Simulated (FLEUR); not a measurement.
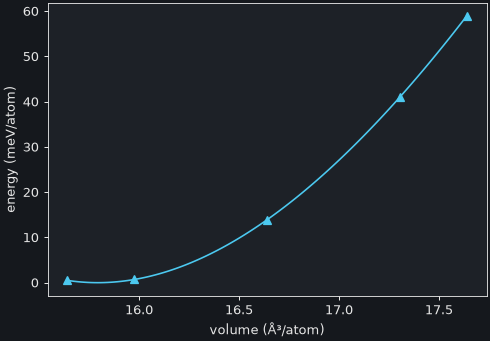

The plot gives the computed energy against volume for Al₃Au, space group I4/mmm (No. 139).

Starting cell:
```xyz
4
Lattice="-2.0253 2.0253 4.0566 2.0253 -2.0253 4.0566 2.0253 2.0253 -4.0566" Properties=species:S:1:pos:R:3 pbc="T T T"
Au    0.0000    0.0000    0.0000
Al    0.0000    0.0000    4.0566
Al    2.0253    0.0000    2.0283
Al    0.0000    2.0253    2.0283
```

How it was computed, with FLEUR MaX-R8.1 (later development tree): all-electron LAPW DFT, no spin polarisation; energies at scaled volumes of the given cell, shape and fractions fixed, counted from the fit's minimum, third-order Birch-Murnaghan fit. Level: LDA.

| setting | value |
| --- | --- |
| k mesh | 9×9×9 |
| occupations | Fermi–Dirac |
| smearing width | 0.05 eV |
| potentials | all electron |
| program settings | basis FLAPW, kmax 4.3 1/bohr |

**Give the fitted equation-of-state parameters.**

A third-order Birch–Murnaghan fit gives V0 = 15.79 Å³/atom, B0 = 108 GPa and B′ = 4.8.

Keep in mind: spin-orbit coupling left out, heavy elements; the atomic fractions, and in a volume scan the shape, are frozen while scaling, which makes layered, chain and framework solids too stiff.

The computed values:

```json
{"volume (Å³/atom)": "15.64", "energy (meV/atom)": "0.50"}
{"volume (Å³/atom)": "15.97", "energy (meV/atom)": "0.69"}
{"volume (Å³/atom)": "16.64", "energy (meV/atom)": "13.89"}
{"volume (Å³/atom)": "17.31", "energy (meV/atom)": "41.04"}
{"volume (Å³/atom)": "17.64", "energy (meV/atom)": "58.86"}
```
